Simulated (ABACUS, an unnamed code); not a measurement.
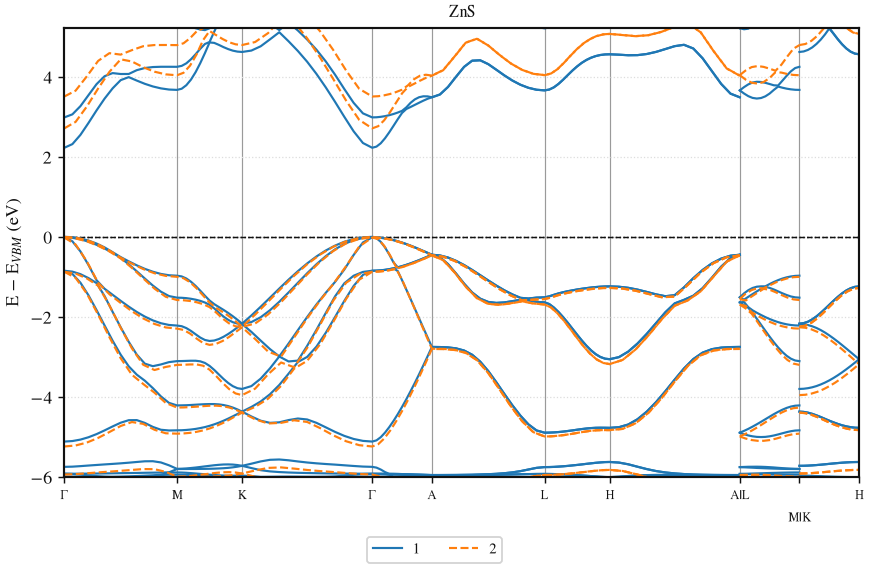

Band structures of wurtzite ZnS, space group P6_3mc, 4 atoms in the cell (a = 3.811 Å, c = 6.234 Å (hexagonal axes)), by two methods on the same cell. Each is counted from its own valence-band top.

Question: Which curve is which? The methods: BLYP (unnamed code), SCAN (ABACUS).

Answer: 1 is BLYP (unnamed code); 2 is SCAN (ABACUS). BLYP (unnamed code) gives a gap of 2.23 eV along the path and SCAN (ABACUS) gives a gap of 2.71 eV along the path.

Settings. BLYP (unnamed code): unnamed-code PAW, no spin polarisation, no spin-orbit coupling, 8×8×5 k mesh, 420 eV cutoff, Fermi-Dirac smearing of 0.05 eV (unnamed code). SCAN (ABACUS): SG15 ONCV 1.2 PBE, no spin polarisation, no spin-orbit coupling, 1320 eV cutoff, Fermi-Dirac smearing of 0.05 eV (ABACUS).

The two runs differ in program as well. LDA, GGA and most meta-GGA functionals understate gaps. The usual form of ZnS is zincblende, though both occur. BLYP (unnamed code): the PAW data sets were made with another functional. SCAN (ABACUS): the density is read from an earlier self-consistent run, whose mesh may be coarse. SCAN (ABACUS): the potentials were made for another functional. The cell is at 6 GPa in BLYP.

Wall-clock times with 4 atoms in the input: BLYP band structure in the unnamed code, 16 s on 2 threads of Intel Xeon at 2.5 GHz (Skylake/Cascade Lake). Time covers all that its run computed. The hosts were shared, so the times are rough. The unnamed code was a development build.
